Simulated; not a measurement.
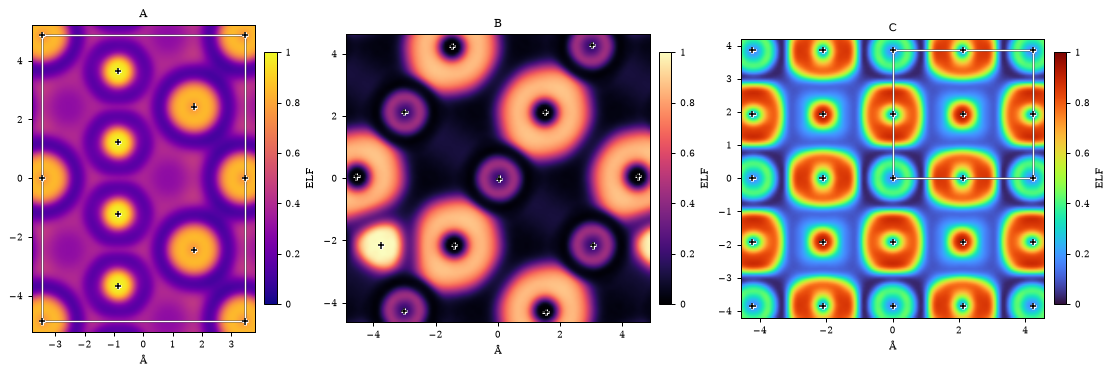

The electron localisation function of 3 systems, each on a plane through atoms (crosses mark nuclei in the plane).

Theory: DFT PBE, scalar-relativistic, plane waves, PAW.

System 1: MgCu2O3, the (010) plane of the conventional cell. Space group P4/mmm; a structure from a database of computed crystals, not necessarily the ambient phase; the program warned that a starting moment wasn't kept; spin-polarised, but the moments vanished.

```
CELL_PARAMETERS angstrom
4.22655 0.00000 0.00000
0.00000 4.22655 0.00000
0.00000 0.00000 3.85437
ATOMIC_POSITIONS crystal
Mg 0.00000 0.00000 0.00000
Cu 0.00000 0.50000 0.50000
Cu 0.50000 0.00000 0.50000
O 0.00000 0.50000 0.00000
O 0.50000 0.00000 0.00000
O 0.00000 0.00000 0.50000
```

System 2: HfCo2, the (011) plane of the conventional cell. Space group Fd-3m; computed pressure about −3 GPa in this cell; computed without spin polarisation.

```xyz
24
Lattice="6.8980 0.0000 0.0000 0.0000 6.8980 0.0000 0.0000 0.0000 6.8980" Properties=species:S:1:pos:R:3 pbc="T T T"
Hf    0.0000    0.0000    0.0000
Hf    3.4490    3.4490    0.0000
Hf    3.4490    0.0000    3.4490
Hf    0.0000    3.4490    3.4490
Hf    1.7245    1.7245    1.7245
Hf    5.1735    5.1735    1.7245
Hf    5.1735    1.7245    5.1735
Hf    1.7245    5.1735    5.1735
Co    4.3112    0.8622    0.8622
Co    0.8622    4.3112    0.8622
Co    0.8622    0.8622    4.3112
Co    4.3112    4.3112    4.3112
Co    4.3112    2.5867    2.5867
Co    0.8622    6.0358    2.5867
Co    0.8622    2.5867    6.0358
Co    4.3112    6.0358    6.0358
Co    6.0358    2.5867    0.8622
Co    2.5867    6.0358    0.8622
Co    2.5867    2.5867    4.3112
Co    6.0358    6.0358    4.3112
Co    6.0358    0.8622    2.5867
Co    2.5867    4.3112    2.5867
Co    2.5867    0.8622    6.0358
Co    6.0358    4.3112    6.0358
```

System 3: Mg16HS16 (cell with a defect), the (010) plane of the calculation cell. Spin-polarised.

```yaml
crystal:
  lattice:
    - [-5.22976, -5.22976, 5.22976]
    - [5.22976, 5.22976, 5.22976]
    - [-5.22976, 5.22976, -5.22976]
  atoms:
    - { symbol: Mg, position: [0.00000, 0.00312, 0.00000] }
    - { symbol: Mg, position: [0.25155, 0.99847, 0.74847] }
    - { symbol: Mg, position: [0.00000, 0.25000, 0.75312] }
    - { symbol: Mg, position: [0.49692, 0.99845, 0.49692] }
    - { symbol: Mg, position: [0.25153, 0.25000, 0.50308] }
    - { symbol: Mg, position: [0.00000, 0.50153, 0.50308] }
    - { symbol: Mg, position: [0.74847, 0.99847, 0.25155] }
    - { symbol: Mg, position: [0.50308, 0.25000, 0.25153] }
    - { symbol: Mg, position: [0.24688, 0.49688, 0.24688] }
    - { symbol: Mg, position: [0.00000, 0.75308, 0.25153] }
    - { symbol: Mg, position: [0.75312, 0.25000, 0.00000] }
    - { symbol: Mg, position: [0.50308, 0.50153, 0.00000] }
    - { symbol: Mg, position: [0.25153, 0.75308, 0.00000] }
    - { symbol: Mg, position: [0.74847, 0.50155, 0.74847] }
    - { symbol: Mg, position: [0.49692, 0.74692, 0.74845] }
    - { symbol: Mg, position: [0.74845, 0.74692, 0.49692] }
    - { symbol: S, position: [0.00000, 0.50953, 0.00000] }
    - { symbol: S, position: [0.24985, 0.49985, 0.75142] }
    - { symbol: S, position: [0.00000, 0.75157, 0.75015] }
    - { symbol: S, position: [0.49843, 0.49858, 0.49843] }
    - { symbol: S, position: [0.24858, 0.74843, 0.49843] }
    - { symbol: S, position: [0.00000, 0.00015, 0.50157] }
    - { symbol: S, position: [0.75142, 0.49985, 0.24985] }
    - { symbol: S, position: [0.49843, 0.74843, 0.24858] }
    - { symbol: S, position: [0.24985, 0.00142, 0.24985] }
    - { symbol: S, position: [0.00000, 0.25000, 0.25953] }
    - { symbol: S, position: [0.75015, 0.75157, 0.00000] }
    - { symbol: S, position: [0.50157, 0.00015, 0.00000] }
    - { symbol: S, position: [0.25953, 0.25000, 0.00000] }
    - { symbol: S, position: [0.74047, 0.99047, 0.74047] }
    - { symbol: S, position: [0.50157, 0.25000, 0.75015] }
    - { symbol: S, position: [0.75015, 0.25000, 0.50157] }
    - { symbol: H, position: [0.00000, 0.25000, 0.00000] }
```

Question: Match each panel to its system.

Answer: Panel A is system 2, HfCo2: the plane holds Hf and Co. Co–Co (2.44 Å): the ELF is about 0.30 at the midpoint; no shared electron pair shows on this line. Panel B is system 3, Mg16HS16: the plane holds Mg, S and H. Mg–H (2.24 Å): the ELF climbs to about 1 towards the hydrogen. Panel C is system 1, MgCu2O3: the plane holds Mg, Cu and O. Mg–O (1.93 Å): the ELF peaks at about 0.90 in the valence shell of O, 0.7 Å from its nucleus, and is about 0.35 at the midpoint.

Wall time of the runs: PBE single point (2 runs, 6 atoms), 26 to 74 s each on one thread; PBE relaxation (33 atoms), 70 s on 4 threads. They ran on Arm Neoverse V1 or Arm Neoverse V2. Launch command of the longest: `dft run input.yaml --threads 1 --pin off --max-ram 2560MiB --backend cpu --events-out ev --progress --plain --runs-dir out`. This isn't a like-for-like benchmark. The hosts were shared with other jobs. The program was a development build.
